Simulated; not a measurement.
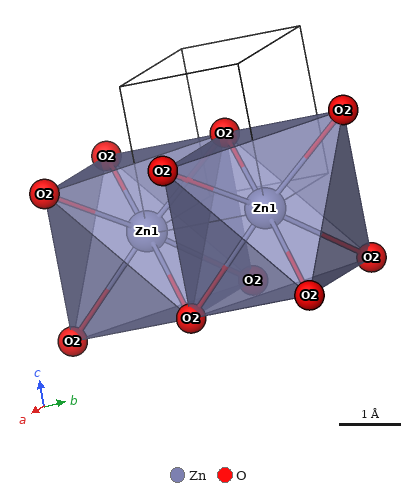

**Figure 1.** The input geometry of the first run (polyhedral view of the reduced cell, seen slightly off an axis; polyhedra are completed across the faces of the cell; atoms are numbered from 1 in the order of the input). An atom can appear more than once, as a periodic image.

**Two runs on ZnO**

System: ZnO (P1, 2 atoms in the cell).
Method of the first run: Kohn-Sham DFT of a periodic cell, HSE06 form with a typed share of exact exchange, built-in PAW, no spin polarisation.

The structure derives from a Materials Project entry. Text and figures count atoms from 1; the logs count them from 0 in places.

## The input, the first run
```yaml
crystal:
  lattice:
    - [-0.07795548, 2.16005765, 2.18026401]
    - [2.15977579, -0.11036169, 2.21267022]
    - [2.12370867, 2.15639673, -0.07429456]
  atoms:
    - { symbol: Zn, position: [0.98458774, 0.01685894, 0.9781076] }
    - { symbol: O, position: [0.51541226, 0.48314106, 0.5218924] }
hamiltonian:
  xc: { exchange: pbe, correlation: pbe, exx: { coeff: 0.25, omega: 0.1 } }
  pseudopotentials: { kind: paw }
kpoints:
  mp_grid: { grid: [5, 5, 5] }
scf:
  occupations: { method: fermi_dirac, width: 0.05 }
output:
  forces: true
  stress: true
  eigenvalues: true
```

Command:
```bash
dft run input.yaml --threads 2 --pin off --max-ram 5632MiB --backend cpu --events-out ev --progress --plain --runs-dir out
```

Hardware: 2 threads of Arm Neoverse V1, 24 GiB of memory available, shared host.

## Output, shortened to warnings, some set-up lines, iterations and results (the first run)
```
Warning: output.stress: scf.convergence.dr2_threshold = 1e-7 eV (the SCF's general default) is looser than the 2e-10 eV advised for a printed stress (1e-10 eV for each atom of the cell: 2). What an SCF threshold leaves in a stress goes as its square root, and in the free energy as the threshold itself, and one threshold admits the most on a small cell: of the crystals measured, under no hybrid …
Warning: output.stress: scf.exx.energy_threshold = 1e-6 eV is looser than the 2e-8 eV advised for a stress under a hybrid functional (1e-8 eV for each atom of the cell: 2). Every SCF of the exchange loop can meet its threshold on dr2 while the loop round them stops early: no threshold on dr2 bounds what that leaves in the stress. Set scf.exx.energy_threshold to 2e-8 eV or tighter. The threshold …
Basis set: ecut = 420 eV, 419 PW (Γ), exchange–correlation on 48×48×48 points (8 copies of the dense FFT grid, shifted against one another)
Symmetry: 1 space group operations
k-points: 63 of 125 (time reversal used)
Initial density: superposition of atomic densities (neutral atoms: chi_scale 0, normalization atom), corrected by the library's trained network
[...]
SCF iter   1: F=—  HF=-3886.459685 eV  |F-HF|=—  |Δ(HF+E_count)|=         —  Δρ=3.27e-3  dr2=1.08e-3  ethr=1.77e-3  ⟨swp⟩=7.7  Hψ=3861  notcnv=0
SCF iter   2: F=—  HF=-3886.459401 eV  |F-HF|=—  |Δ(HF+E_count)|=   2.84e-4  Δρ=1.21e-3  dr2=2.09e-4  ethr=5.99e-6  ⟨swp⟩=4.0  Hψ=2526  notcnv=0
SCF iter   3: F=-3886.459296 eV  HF=-3886.459280 eV  |F-HF|=1.57e-5  |Δ(HF+E_count)|=   1.21e-4  Δρ=3.93e-4  dr2=1.75e-5  ethr=9.77e-8  ⟨swp⟩=2.0  Hψ=3453  notcnv=0
SCF 1 stopped early in 3 iterations: F = -3886.459296 eV  dr2 = 1.75e-5
SCF iter   1: F=—  HF=-3886.336870 eV  |F-HF|=—  |Δ(HF+E_count)|=         —  Δρ=2.68e-2  dr2=7.80e-2  ethr=9.70e-7  ⟨swp⟩=5.4  Hψ=4063  notcnv=0
[... 9 lines ...]
SCF iter   3: F=—  HF=-3886.323443 eV  |F-HF|=—  |Δ(HF+E_count)|=   7.91e-7  Δρ=1.69e-5  dr2=4.58e-8  ethr=1.97e-10  ⟨swp⟩=4.0  Hψ=2622  notcnv=0
SCF iter   4: F=—  HF=-3886.323443 eV  |F-HF|=—  |Δ(HF+E_count)|=   9.25e-9  Δρ=2.06e-6  dr2=2.37e-9  ethr=1.78e-10  ⟨swp⟩=3.0  Hψ=1718  notcnv=0
SCF iter   5: F=—  HF=-3886.323443 eV  |F-HF|=—  |Δ(HF+E_count)|=   1.09e-8  Δρ=2.73e-6  dr2=1.36e-9  ethr=2.91e-12  ⟨swp⟩=4.0  Hψ=2367  notcnv=0
SCF iter   6: F=-3886.323443 eV  HF=-3886.323443 eV  |F-HF|=5.91e-12  |Δ(HF+E_count)|=  4.13e-10  Δρ=2.62e-7  dr2=2.75e-11  ethr=2.91e-12  ⟨swp⟩=3.0  Hψ=1953  notcnv=0
SCF 3 converged in 6 iterations: F = -3886.323443 eV  dr2 = 2.75e-11
  Residual-converged pass: ⟨swp⟩=2.2  Hψ=1405  notcnv=0  max |occ|·‖R‖ = 2.9e-7 eV (tolerance 2.9e-7 eV)  dr2=2.75e-11  dr2_onsite=1.04e-12  max |Δocc| = 8.3e-21
hybrid outer 2: dexx = +7.881e-7 eV, tail = 1.91e-8 eV, Δε = 5.78e-3 eV (about 1.38e-4 eV left of the loop's levels), ΔF = 4.13e-3 eV/Å (tail 8.02e-4)
hybrid SCF converged: 2 outer / 13 inner (+3 warm-up), last move |dexx| = 7.88e-7 eV, tail = 1.91e-8 eV
Stability not checked: this state was not tested for a lower state beside it, because the functional holds exact exchange (a hybrid, or Hartree-Fock), whose exchange loop this test does not read (fock_operator; see scf.lower_state_search)
Free energy (F): -3886.323443 eV
Frozen-core exchange: fock
Harris-Foulkes:  -3886.323443 eV  (|F-HF|=5.91e-12)
Internal energy: -3886.323443 eV  (E = F + TS)
E sigma→0 (E₀):  -3886.323443 eV
Fermi energy:    8.322300 eV
--- Per-component energies (eV) ---
  E_band       = 15.300132
  E_kinetic    = 304.483356
  E_local      = -1799.700007  (includes V_loc(G=0)·N_el)
  E_nonlocal   = 672.103747
  E_hartree    = 739.359136
  E_xc         = -163.310673
  E_vxc        = -112.522314  (∫ρ·V_xc dr)
  E_exx        = -64.977743  (= α·E_x^exact, valence–valence)
  E_paw        = -1976.316970  (= ΣΔE_a)
  E_vpaw       = -397.829367  (= ΣTr[D̂ρ^β])
  E_aug_tail   = 0.002014  (compensation charges beyond the density's cutoff)
  E_ewald      = -1598.594646
  E_core_change = 0.628343  (= ΣΔE_core)
  E_smearing   = -0.000000  (= −TS)
  E_closure    = -0.000000  (closes the sum)
  Σ components = -3886.323443   (vs F -3886.323443, Δ=0.00e0)
--- Forces (eV/Å), atoms counted from 1 ---
  atom   1  Zn     0.01727820     0.19606471     0.00849389
  atom   2  O     -0.01727651    -0.19594855    -0.00851573
  max |Σ_I F_I| component: 1.16e-4 eV/Å
--- Stress (GPa, compression-positive) ---
      -14.953273       4.811870       1.437189
        4.811870      -9.790084       4.115723
        1.437189       4.115723     -15.287071
  P = ⅓ Tr σ = -13.3435 GPa (-133.435 kbar)
```

The input of the second run differs as follows (lines with − go, lines with + come):
```diff
-  xc: { exchange: pbe, correlation: pbe, exx: { coeff: 0.25, omega: 0.1 } }
+  xc: { exchange: pbe, correlation: pbe, exx: { coeff: 0.25, omega: 0.3 } }
```

What does this change do to the results?

The total energies belong to different methods, so their difference says nothing on which is more stable or more accurate. The gap on the mesh goes from 2.44 to 1.89 eV. The pressure goes from −13.34 to −12.81 GPa. The SCF takes 17 iterations against 16.

## Output, shortened to warnings, some set-up lines, iterations and results (the second run)
```
Warning: output.stress: scf.convergence.dr2_threshold = 1e-7 eV (the SCF's general default) is looser than the 2e-10 eV advised for a printed stress (1e-10 eV for each atom of the cell: 2). What an SCF threshold leaves in a stress goes as its square root, and in the free energy as the threshold itself, and one threshold admits the most on a small cell: of the crystals measured, under no hybrid …
Warning: output.stress: scf.exx.energy_threshold = 1e-6 eV is looser than the 2e-8 eV advised for a stress under a hybrid functional (1e-8 eV for each atom of the cell: 2). Every SCF of the exchange loop can meet its threshold on dr2 while the loop round them stops early: no threshold on dr2 bounds what that leaves in the stress. Set scf.exx.energy_threshold to 2e-8 eV or tighter. The threshold …
Basis set: ecut = 420 eV, 419 PW (Γ), exchange–correlation on 48×48×48 points (8 copies of the dense FFT grid, shifted against one another)
Symmetry: 1 space group operations
k-points: 63 of 125 (time reversal used)
Initial density: superposition of atomic densities (neutral atoms: chi_scale 0, normalization atom), corrected by the library's trained network
[...]
SCF iter   1: F=—  HF=-3886.459532 eV  |F-HF|=—  |Δ(HF+E_count)|=         —  Δρ=3.16e-3  dr2=1.01e-3  ethr=1.77e-3  ⟨swp⟩=7.6  Hψ=3860  notcnv=0
SCF iter   2: F=—  HF=-3886.459288 eV  |F-HF|=—  |Δ(HF+E_count)|=   2.44e-4  Δρ=1.16e-3  dr2=1.94e-4  ethr=5.60e-6  ⟨swp⟩=4.0  Hψ=2524  notcnv=0
SCF iter   3: F=-3886.459194 eV  HF=-3886.459178 eV  |F-HF|=1.55e-5  |Δ(HF+E_count)|=   1.10e-4  Δρ=3.93e-4  dr2=1.75e-5  ethr=9.80e-8  ⟨swp⟩=2.0  Hψ=3453  notcnv=0
SCF 1 stopped early in 3 iterations: F = -3886.459194 eV  dr2 = 1.75e-5
SCF iter   1: F=—  HF=-3886.262930 eV  |F-HF|=—  |Δ(HF+E_count)|=         —  Δρ=2.73e-2  dr2=8.19e-2  ethr=9.73e-7  ⟨swp⟩=5.3  Hψ=4031  notcnv=0
[... 11 lines ...]
SCF iter   5: F=-3886.243901 eV  HF=-3886.243901 eV  |F-HF|=1.34e-9  |Δ(HF+E_count)|=   1.20e-8  Δρ=2.94e-6  dr2=1.37e-9  ethr=4.96e-12  ⟨swp⟩=4.0  Hψ=2270  notcnv=0
SCF 3 converged in 5 iterations: F = -3886.243901 eV  dr2 = 1.37e-9
SCF iter   1: F=—  HF=-3886.243901 eV  |F-HF|=—  |Δ(HF+E_count)|=         —  Δρ=3.09e-6  dr2=1.74e-9  ethr=4.39e-10  ⟨swp⟩=3.8  Hψ=1868  notcnv=0
SCF iter   2: F=-3886.243901 eV  HF=-3886.243901 eV  |F-HF|=5.00e-12  |Δ(HF+E_count)|=  2.14e-10  Δρ=6.53e-7  dr2=1.02e-10  ethr=8.04e-12  ⟨swp⟩=3.6  Hψ=1996  notcnv=0
SCF 4 converged in 2 iterations: F = -3886.243901 eV  dr2 = 1.02e-10
  Residual-converged pass: ⟨swp⟩=3.0  Hψ=1748  notcnv=0  max |occ|·‖R‖ = 3.4e-7 eV (tolerance 3.7e-7 eV)  dr2=1.00e-10  dr2_onsite=5.17e-11  max |Δocc| = 8.5e-19
hybrid outer 3: dexx = +2.924e-10 eV, tail = 3.10e-10 eV, Δε = 5.04e-5 eV (about 1.02e-5 eV left of the loop's levels), ΔF = 7.52e-5 eV/Å (tail 6.21e-5)
hybrid SCF converged: 3 outer / 14 inner (+3 warm-up), last move |dexx| = 2.92e-10 eV, tail = 3.10e-10 eV
Stability not checked: this state was not tested for a lower state beside it, because the functional holds exact exchange (a hybrid, or Hartree-Fock), whose exchange loop this test does not read (fock_operator; see scf.lower_state_search)
Free energy (F): -3886.243901 eV
Frozen-core exchange: fock
Harris-Foulkes:  -3886.243901 eV  (|F-HF|=5.00e-12)
Internal energy: -3886.243901 eV  (E = F + TS)
E sigma→0 (E₀):  -3886.243901 eV
Fermi energy:    8.391451 eV
--- Per-component energies (eV) ---
  E_band       = 22.412475
  E_kinetic    = 304.525144
  E_local      = -1799.657919  (includes V_loc(G=0)·N_el)
  E_nonlocal   = 672.060536
  E_hartree    = 739.336272
  E_xc         = -168.725159
  E_vxc        = -115.985551  (∫ρ·V_xc dr)
  E_exx        = -57.922165  (= α·E_x^exact, valence–valence)
  E_paw        = -1977.851844  (= ΣΔE_a)
  E_vpaw       = -401.359756  (= ΣTr[D̂ρ^β])
  E_aug_tail   = 0.002012  (compensation charges beyond the density's cutoff)
  E_ewald      = -1598.594646
  E_core_change = 0.583868  (= ΣΔE_core)
  E_smearing   = -0.000000  (= −TS)
  E_closure    = -0.000000  (closes the sum)
  Σ components = -3886.243901   (vs F -3886.243901, Δ=4.55e-13)
--- Forces (eV/Å), atoms counted from 1 ---
  atom   1  Zn     0.01739174     0.19794507     0.00831272
  atom   2  O     -0.01739185    -0.19793921    -0.00831351
  max |Σ_I F_I| component: 5.86e-6 eV/Å
--- Stress (GPa, compression-positive) ---
      -14.405944       4.792335       1.433428
        4.792335      -9.257938       4.100523
        1.433428       4.100523     -14.755379
  P = ⅓ Tr σ = -12.8064 GPa (-128.064 kbar)
```

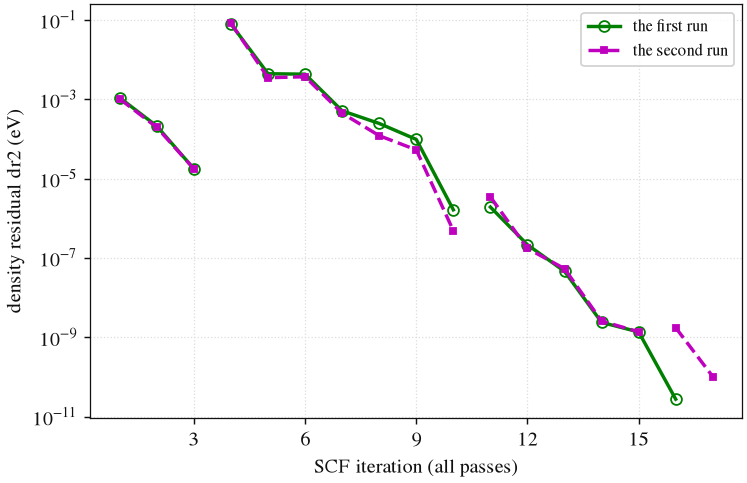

**Figure 2.** Convergence of the two runs: density residual dr2 against the SCF iteration. A break in a curve parts two SCF passes. The first run takes 16 iterations in all, and the second run takes 17.

## The two runs side by side

```tsv
quantity	the first run	the second run
outcome	converged	converged
free energy per atom (eV)	−1943.1617	−1943.1220
gap on the mesh (eV)	2.44	1.89
pressure (GPa)	−13.34	−12.81
largest force (eV/Å)	0.197	0.199
SCF iterations	16	17
irreducible k-points	63	63
plane waves at Γ	419	419
wall time (shared host)	22 s	24 s
```

For both runs: Warnings: the exchange loop's threshold is looser than advised for the stress; the SCF threshold is looser than advised for the printed stress. For the first run: The cell is under a tension of 13.3 GPa at this level, so it is not at its equilibrium volume. For the second run: The cell is under a tension of 12.8 GPa at this level, so it is not at its equilibrium volume.
